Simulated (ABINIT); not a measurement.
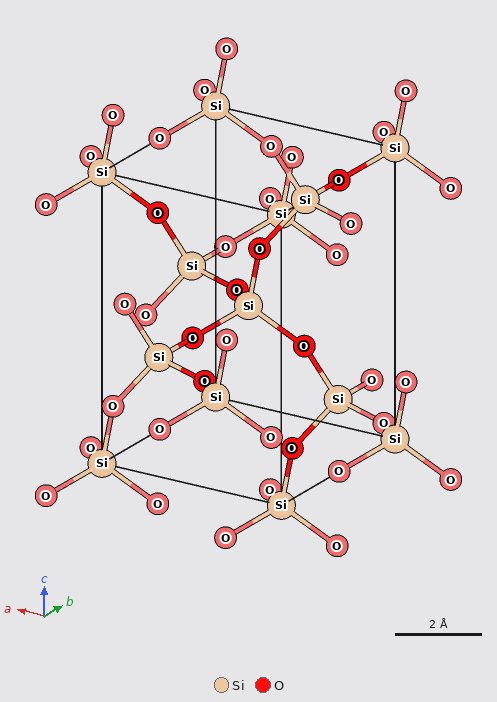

Fig. 1: The structure (ball-and-stick view of the cell 2 times as large as that of the calculation, set on its symmetry axes, seen at an oblique angle; neighbours outside the cell are drawn fainter). An atom can appear more than once, as a periodic image. Near neighbours in the periodic cell (some may lie outside the picture): Si has 4 O at 1.61 Å; O has 2 Si at 1.61 Å.

# SiO2: single-point calculation

System: SiO2 (I-42d, 6 atoms in the cell).
Method: Kohn-Sham DFT of a periodic cell, PBEsol, JTH PAW PBE v2.0, no spin polarisation (ABINIT 10.8.3).

The structure derives from a Materials Project entry.

### What the program printed
```
.Version 10.8.3 of ABINIT
 Symmetries : space group I-4 2 d (#122); Bravais tI (body-center tetrag.)
================================================================================
 Values of the parameters that define the memory need of the present run
     intxc =       0    ionmov =       0      iscf =      17    lmnmax =       8
     lnmax =       4     mgfft =      48  mpssoang =       2    mqgrid =    3001
     natom =       6  nloc_mem =       2    nspden =       1   nspinor =       1
    nsppol =       1      nsym =       8    n1xccc =       1    ntypat =       2
    occopt =       4   xclevel =       2
       mpw =        3976          nfft =      110592          nkpt =          59
Pmy_natom=         2
 PAW method is used; the additional fine FFT grid is defined by:
   mgfftf=        72    nfftf =    373248
================================================================================
================================================================================

--------------------------------------------------------------------------------
------------- Echo of variables that govern the present computation ------------
--------------------------------------------------------------------------------
 -outvars: echo values of preprocessed input variables --------
            acell      1.8897261259E+00  1.8897261259E+00  1.8897261259E+00 Bohr
              amu      2.80855000E+01  1.59994000E+01
             ecut      2.65000000E+01 Hartree
           enunit           1
                       outvar_i_n : Printing only first  50 k-points.
              ixc     -116133
                       outvar_i_n : Printing only first  50 k-points.
         kptrlatt        8    0    0      0    8    0      0    0    8
          kptrlen      7.49024081E+01
            natom           6
            nband          20
            ngfft          48      48      48
          ngfftdg          72      72      72
             nkpt          59
            nstep         100
             nsym           8
           ntypat           2
                       prtocc : prtvol=0, do not print more k-points.
           occopt           4
        pawecutdg      5.88000000E+01 Hartree
          pawovlp      3.0000000000E+01
         pawxcdev           0
           prtden           0
        prtebands           0
           prteig           0
            prtwf           0
            rprim     -2.4772904627E+00  2.4772904627E+00  3.6556712422E+00
                       2.4772904627E+00 -2.4772904627E+00  3.6556712422E+00
                       2.4772904627E+00  2.4772904627E+00 -3.6556712422E+00
          spgroup         122
           tolvrs      1.00000000E-09
           tsmear      3.67493222E-03 Hartree
            typat      1  1  2  2  2  2
           useylm           1
                       outvars : Printing only first  50 k-points.
           xangst      0.0000000000E+00  2.4772904627E+00  1.8278356211E+00
                      -1.7189655690E-17  1.7189655690E-17 -2.5366314897E-17
                      -4.7953471350E-01  3.7159356941E+00  9.1391781055E-01
                      -1.2386452314E+00  1.9977557492E+00  2.7417534316E+00
                       1.2386452313E+00  2.9568251762E+00  2.7417534316E+00
                       4.7953471350E-01  1.2386452314E+00  9.1391781055E-01
            xcart      0.0000000000E+00  4.6814005088E+00  3.4541087271E+00
                      -3.2483741452E-17  3.2483741452E-17 -4.7935387979E-17
                      -9.0618927638E-01  7.0221007632E+00  1.7270543635E+00
                      -2.3407002544E+00  3.7752112324E+00  5.1811630906E+00
                       2.3407002544E+00  5.5875897852E+00  5.1811630906E+00
                       9.0618927638E-01  2.3407002544E+00  1.7270543635E+00
             xred      7.5000000000E-01  2.5000000000E-01  5.0000000000E-01
                       0.0000000000E+00 -6.9388939039E-18  0.0000000000E+00
                       8.7500000000E-01  2.8213870008E-02  6.5321387001E-01
                       7.7821387001E-01  1.2500000000E-01  1.5321387001E-01
                       9.7178612999E-01  6.2500000000E-01  8.4678612999E-01
                       3.7500000000E-01  2.2178612999E-01  3.4678612999E-01
            znucl       14.00000    8.00000

================================================================================

 chkinp: Checking input parameters for consistency.

================================================================================
== DATASET  1 ==================================================================

--- !DatasetInfo
iteration_state: {dtset: 1, }
dimensions: {natom: 6, nkpt: 59, mband: 20, nsppol: 1, nspinor: 1, nspden: 1, mpw: 3976, }
cutoff_energies: {ecut:  26.5, pawecutdg:  58.8, }
electrons: {nelect:   3.20000000E+01, charge:   0.00000000E+00, occopt:   4.00000000E+00, tsmear:   3.67493222E-03, }
meta: {optdriver: 0, ionmov: 0, optcell: 0, iscf: 17, paral_kgb: 0, }
...

 Real(R)+Recip(G) space primitive vectors, cartesian coordinates (Bohr,Bohr^-1):
 R(1)= -4.6814005  4.6814005  6.9082175  G(1)=  0.0000000  0.1068056  0.0723776
 R(2)=  4.6814005 -4.6814005  6.9082175  G(2)=  0.1068056  0.0000000  0.0723776
 R(3)=  4.6814005  4.6814005 -6.9082175  G(3)=  0.1068056  0.1068056  0.0000000
 Unit cell volume ucvol=  6.0558845E+02 bohr^3
 Angles (23,13,12)=  1.21416643E+02  1.21416643E+02  8.75633306E+01 degrees

 Coarse grid specifications (used for wave-functions):

 getcut: wavevector=  0.0000  0.0000  0.0000  ngfft=  48  48  48
         ecut(hartree)=     26.500   => boxcut(ratio)=   2.16576

 Fine grid specifications (used for densities):

 getcut: wavevector=  0.0000  0.0000  0.0000  ngfft=  72  72  72
         ecut(hartree)=     58.800   => boxcut(ratio)=   2.18010

--- Pseudopotential description ------------------------------------------------
- pspini: atom type   1  psp file is ./Si.GGA_PBE-JTH.xml
 Pseudopotential format is: paw10
 basis_size (lnmax)=  4 (lmn_size=  8), orbitals=   0   0   1   1
 Spheres core radius: rc_sph= 1.90944987
 Shapefunction is BESSEL type: shapef(r,l)=aa(1,l)*jl(q(1,l)*r)+aa(2,l)*jl(q(2,l)*r)
 Radius for shape functions =  1.60149249
 Compensation charge density is not taken into account in XC energy/potential

- pspini: atom type   2  psp file is ./O.GGA_PBE-JTH.xml
 Pseudopotential format is: paw10
 basis_size (lnmax)=  4 (lmn_size=  8), orbitals=   0   0   1   1
 Spheres core radius: rc_sph= 1.41465230
 Shapefunction is SIN type: shapef(r)=[sin(pi*r/rshp)/(pi*r/rshp)]**2
 Radius for shape functions =  1.20231231
 Compensation charge density is not taken into account in XC energy/potential

   8.90629175E+02                                ecore*ucvol(ha*bohr**3)
--------------------------------------------------------------------------------

================================================================================

--- !BeginCycle
iteration_state: {dtset: 1, }
solver: {iscf: 17, nstep: 100, nline: 4, wfoptalg: 10, }
tolerances: {tolvrs: 1.00E-09, }
...

     iter   Etot(hartree)      deltaE(h)  residm     nres2
 ETOT  1  -72.829846067364    -7.283E+01 8.651E-02 1.791E+02
 ETOT  2  -72.695135788195     1.347E-01 1.644E-02 5.862E+01
 ETOT  3  -72.667624966445     2.751E-02 5.745E-03 4.016E+00
 ETOT  4  -72.667675203794    -5.024E-05 1.950E-03 9.385E-02
 ETOT  5  -72.668252082840    -5.769E-04 9.934E-04 2.055E-02
 ETOT  6  -72.668503044416    -2.510E-04 1.578E-03 4.727E-03
 ETOT  7  -72.668597675988    -9.463E-05 1.032E-03 6.789E-04
 ETOT  8  -72.668620752334    -2.308E-05 1.921E-03 2.240E-04
 ETOT  9  -72.668622920528    -2.168E-06 2.657E-04 5.242E-06
 ETOT 10  -72.668623680870    -7.603E-07 2.877E-04 2.820E-06
 ETOT 11  -72.668623975114    -2.942E-07 3.205E-05 2.257E-06
 ETOT 12  -72.668624074705    -9.959E-08 3.240E-05 2.270E-07
 ETOT 13  -72.668624115931    -4.123E-08 1.321E-05 1.615E-08
 ETOT 14  -72.668624132966    -1.704E-08 1.697E-05 6.152E-08
 ETOT 15  -72.668624140139    -7.173E-09 2.483E-05 1.537E-09
 ETOT 16  -72.668624143252    -3.112E-09 2.470E-05 6.009E-09
 ETOT 17  -72.668624144602    -1.351E-09 4.325E-05 1.270E-09
 ETOT 18  -72.668624145198    -5.959E-10 3.565E-05 1.348E-09
 ETOT 19  -72.668624145458    -2.599E-10 6.644E-05 5.468E-10

 At SCF step   19       nres2   =  5.47E-10 < tolvrs=  1.00E-09 =>converged.

 Cartesian components of stress tensor (hartree/bohr^3)
  sigma(1 1)= -1.42738071E-05  sigma(3 2)=  0.00000000E+00
  sigma(2 2)= -1.42738071E-05  sigma(3 1)=  0.00000000E+00
  sigma(3 3)= -1.33730686E-05  sigma(2 1)=  0.00000000E+00

--- !ResultsGS
iteration_state: {dtset: 1, }
comment   : Summary of ground state results
lattice_vectors:
- [ -4.6814005,   4.6814005,   6.9082175, ]
- [  4.6814005,  -4.6814005,   6.9082175, ]
- [  4.6814005,   4.6814005,  -6.9082175, ]
lattice_lengths: [   9.56841,    9.56841,    9.56841, ]
lattice_angles: [121.417, 121.417,  87.563, ] # degrees, (23, 13, 12)
lattice_volume:   6.0558845E+02
convergence: {deltae: -2.599E-10, res2:  5.468E-10, residm:  6.644E-05, diffor: null, }
etotal    :  -7.26686241E+01
entropy   :   0.00000000E+00
fermie    :   1.08613345E-01
cartesian_stress_tensor: # hartree/bohr^3
- [ -1.42738071E-05,   0.00000000E+00,   0.00000000E+00, ]
- [  0.00000000E+00,  -1.42738071E-05,   0.00000000E+00, ]
- [  0.00000000E+00,   0.00000000E+00,  -1.33730686E-05, ]
pressure_GPa:   4.1112E-01
xred      :
- [  7.5000E-01,   2.5000E-01,   5.0000E-01, Si]
- [  0.0000E+00,  -6.9389E-18,   0.0000E+00, Si]
- [  8.7500E-01,   2.8214E-02,   6.5321E-01,  O]
- [  7.7821E-01,   1.2500E-01,   1.5321E-01,  O]
- [  9.7179E-01,   6.2500E-01,   8.4679E-01,  O]
- [  3.7500E-01,   2.2179E-01,   3.4679E-01,  O]
cartesian_forces: # hartree/bohr
- [ -1.00478153E-43,   9.10412198E-21,   5.23146569E-21, ]
- [ -5.52172242E-27,   9.10411094E-21,   5.23145446E-21, ]
- [ -4.64822732E-04,  -4.46914020E-20,  -2.00174823E-20, ]
- [  4.14590143E-22,  -4.64822732E-04,   7.10176437E-21, ]
- [ -4.14590143E-22,   4.64822732E-04,   3.36115952E-21, ]
- [  4.64822732E-04,   8.68952632E-21,  -9.08361723E-22, ]
force_length_stats: {min:   1.05001406E-20, max:   4.64822732E-04, mean:   3.09881821E-04, }
...

 Integrated electronic density in atomic spheres:
 ------------------------------------------------
 Atom  Sphere_radius  Integrated_density
    1        1.90945          2.00859059
    2        1.90945          2.00859059
    3        1.41465          4.71984224
    4        1.41465          4.71984224
    5        1.41465          4.71984224
    6        1.41465          4.71984224

================================================================================

 ----iterations are completed or convergence reached----

 Mean square residual over all n,k,spin=   73.402E-09; max=  66.440E-06
 reduced coordinates (array xred) for    6 atoms
       0.750000000000      0.250000000000      0.500000000000
       0.000000000000     -0.000000000000      0.000000000000
       0.875000000000      0.028213870008      0.653213870008
       0.778213870008      0.125000000000      0.153213870008
       0.971786129992      0.625000000000      0.846786129992
       0.375000000000      0.221786129992      0.346786129992
 rms dE/dt=  1.7767E-03; max dE/dt=  2.1760E-03; dE/dt below (all hartree)
    1      -0.000000000000      0.000000000000      0.000000000000
    2       0.000000000000      0.000000000000      0.000000000000
    3      -0.002176021374      0.002176021374      0.002176021374
    4       0.002176021374     -0.002176021374      0.002176021374
    5      -0.002176021374      0.002176021374     -0.002176021374
    6       0.002176021374     -0.002176021374     -0.002176021374

 cartesian coordinates (angstrom) at end:
    1      0.00000000000000     2.47729046270000     1.82783562110000
    2     -0.00000000000000     0.00000000000000    -0.00000000000000
    3     -0.47953471350000     3.71593569405000     0.91391781055000
    4     -1.23864523135000     1.99775574920000     2.74175343165000
    5      1.23864523135000     2.95682517620000     2.74175343165000
    6      0.47953471350000     1.23864523135000     0.91391781055000

 cartesian forces (hartree/bohr) at end:
    1     -0.00000000000000     0.00000000000000     0.00000000000000
    2     -0.00000000000000     0.00000000000000     0.00000000000000
    3     -0.00046482273194    -0.00000000000000    -0.00000000000000
    4      0.00000000000000    -0.00046482273194     0.00000000000000
    5     -0.00000000000000     0.00046482273194     0.00000000000000
    6      0.00046482273194     0.00000000000000    -0.00000000000000
 frms,max,avg= 2.1911954E-04 4.6482273E-04   0.000E+00  0.000E+00  0.000E+00 h/b

 cartesian forces (eV/Angstrom) at end:
    1     -0.00000000000000     0.00000000000000     0.00000000000000
    2     -0.00000000000000     0.00000000000000     0.00000000000000
    3     -0.02390214590252    -0.00000000000000    -0.00000000000000
    4      0.00000000000000    -0.02390214590252     0.00000000000000
    5     -0.00000000000000     0.02390214590252     0.00000000000000
    6      0.02390214590252     0.00000000000000    -0.00000000000000
 frms,max,avg= 1.1267580E-02 2.3902146E-02   0.000E+00  0.000E+00  0.000E+00 e/A
 length scales=  1.889726125908  1.889726125908  1.889726125908 bohr
              =  1.000000000000  1.000000000000  1.000000000000 angstroms
 Fermi (or HOMO) energy (eV) =   2.95552   Average Vxc (eV)=  -8.28534
 Eigenvalues (   eV  ) for nkpt=  59  k points:
 kpt#   1, nband= 20, wtk=  0.00195, kpt=  0.0000  0.0000  0.0000 (reduced coord)
 -19.70577  -17.58878  -17.58878  -17.52906   -9.81965   -6.08850   -6.08850   -5.81958
  -3.08759   -2.65969   -2.13778   -2.13778   -2.08310   -1.22548   -0.53744   -0.53744
   5.34664    8.19631   10.00622   10.10922
 prteigrs : prtvol=0 or 1, do not print more k-points.

--- !EnergyTerms
iteration_state     : {dtset: 1, }
comment             : Components of total free energy in Hartree
kinetic             :  3.44242304260356E+01
hartree             :  3.18788438735157E+01
xc                  : -1.66265567821101E+01
Ewald energy        : -3.84400513417460E+01
psp_core            :  1.47068387409005E+00
local_psp           : -9.32849830392125E+01
PAW spherical_terms :  7.90919953951670E+00
internal            : -7.26686334499106E+01
'-kT*entropy'       :  1.93409796805993E-15
total_energy        : -7.26686334499106E+01
total_energy_eV     : -1.97741425277313E+03
...

--- !EnergyTermsDC
iteration_state     : {dtset: 1, }
comment             : '"Double-counting" decomposition of free energy'
band_energy         : -8.49740718154906E+00
Ewald energy        : -3.84400513417460E+01
psp_core            :  1.47068387409005E+00
xc_dc               : -2.95441675385836E+01
PAW spherical_terms :  2.34231804233055E+00
internal            : -7.26686241454581E+01
'-kT*entropy'       :  1.93409796805993E-15
total_energy_dc     : -7.26686241454581E+01
total_energy_dc_eV  : -1.97741399958608E+03
...

--- !EnergyTermsWithPAWCore
iteration_state     : {dtset: 1, }
comment             : 'Components of total free energy, including PAW core contributions'
Total energy        : -8.79414104847961E+02
Total energy DC     : -8.79414095543508E+02
Total energy (eV)   : -2.39300768771815E+04
Total energy DC (eV): -2.39300766239944E+04
...

 Cartesian components of stress tensor (hartree/bohr^3)
  sigma(1 1)= -1.42738071E-05  sigma(3 2)=  0.00000000E+00
  sigma(2 2)= -1.42738071E-05  sigma(3 1)=  0.00000000E+00
  sigma(3 3)= -1.33730686E-05  sigma(2 1)=  0.00000000E+00

-Cartesian components of stress tensor (GPa)         [Pressure=  4.1112E-01 GPa]
- sigma(1 1)= -4.19949903E-01  sigma(3 2)=  0.00000000E+00
- sigma(2 2)= -4.19949903E-01  sigma(3 1)=  0.00000000E+00
- sigma(3 3)= -3.93449262E-01  sigma(2 1)=  0.00000000E+00

== END DATASET(S) ==============================================================
================================================================================

 -outvars: echo values of variables after computation  --------
            acell      1.8897261259E+00  1.8897261259E+00  1.8897261259E+00 Bohr
           etotal     -7.2668624145E+01
            fcart     -1.0047815345E-43  9.1041219829E-21  5.2314656876E-21
                      -5.5217224191E-27  9.1041109395E-21  5.2314544621E-21
                      -4.6482273194E-04 -4.4691402020E-20 -2.0017482318E-20
                       4.1459014277E-22 -4.6482273194E-04  7.1017643669E-21
                      -4.1459014277E-22  4.6482273194E-04  3.3611595247E-21
                       4.6482273194E-04  8.6895263184E-21 -9.0836172336E-22
            rprim     -2.4772904627E+00  2.4772904627E+00  3.6556712422E+00
                       2.4772904627E+00 -2.4772904627E+00  3.6556712422E+00
                       2.4772904627E+00  2.4772904627E+00 -3.6556712422E+00
           strten     -1.4273807088E-05 -1.4273807088E-05 -1.3373068598E-05
                       0.0000000000E+00  0.0000000000E+00  0.0000000000E+00
           xangst      0.0000000000E+00  2.4772904627E+00  1.8278356211E+00
                      -1.7189655690E-17  1.7189655690E-17 -2.5366314897E-17
                      -4.7953471350E-01  3.7159356941E+00  9.1391781055E-01
                      -1.2386452314E+00  1.9977557492E+00  2.7417534316E+00
                       1.2386452313E+00  2.9568251762E+00  2.7417534316E+00
                       4.7953471350E-01  1.2386452314E+00  9.1391781055E-01
             xred      7.5000000000E-01  2.5000000000E-01  5.0000000000E-01
                       0.0000000000E+00 -6.9388939039E-18  0.0000000000E+00
                       8.7500000000E-01  2.8213870008E-02  6.5321387001E-01
                       7.7821387001E-01  1.2500000000E-01  1.5321387001E-01
                       9.7178612999E-01  6.2500000000E-01  8.4678612999E-01
                       3.7500000000E-01  2.2178612999E-01  3.4678612999E-01
 Calculation completed.
```

This output came from the following input.

### Input file
```
# Pseudopotentials
pp_dirpath "./"
pseudos "Si.GGA_PBE-JTH.xml, O.GGA_PBE-JTH.xml"

# Structure
acell 3*1.0 Angstrom
rprim
    -2.4772904627     2.4772904627     3.6556712422
     2.4772904627    -2.4772904627     3.6556712422
     2.4772904627     2.4772904627    -3.6556712422
ntypat 2
znucl 14 8
natom 6
typat 1 1 2 2 2 2
xcart
     0.0000000000     2.4772904627     1.8278356211
     0.0000000000     0.0000000000     0.0000000000
    -0.4795347135     3.7159356940     0.9139178106
    -1.2386452314     1.9977557492     2.7417534316
     1.2386452314     2.9568251762     2.7417534316
     0.4795347135     1.2386452314     0.9139178105 Angstrom

# Plane-wave basis
ecut 721.101736 eV
pawecutdg 58.8
pawxcdev 0
pawovlp 30

# k points
kptopt 1
ngkpt 8 8 8
nshiftk 1
shiftk 0.0 0.0 0.0

# Exchange and correlation
ixc -116133

# Bands and occupations
nband 20
occopt 4
tsmear 0.1 eV

# SCF cycle
nstep 100
tolvrs 1.0e-9

# Output
iomode 3
prtwf 0
prtden 0
prteig 0
prtebands 0
enunit 1
```

Run as:
```bash
mpirun --bind-to none -np 4 abinit run.abi > log 2>&1
```

### Key numbers

```tsv
quantity	value
outcome	converged
space group (tolerance 0.01 Å)	I-42d (122)
electrons treated	32
free energy	−1977.4140 eV
Fermi energy	2.956 eV
gap on the k-point mesh	5.88 eV
pressure	0.41 GPa
largest force (length of the vector)	0.024 eV/Å
hardware	4 threads of Arm Neoverse V2, 24 GiB of memory available, shared host
wall time	83 s (CPU time 5.6 min)
peak memory	0.8 GiB
```
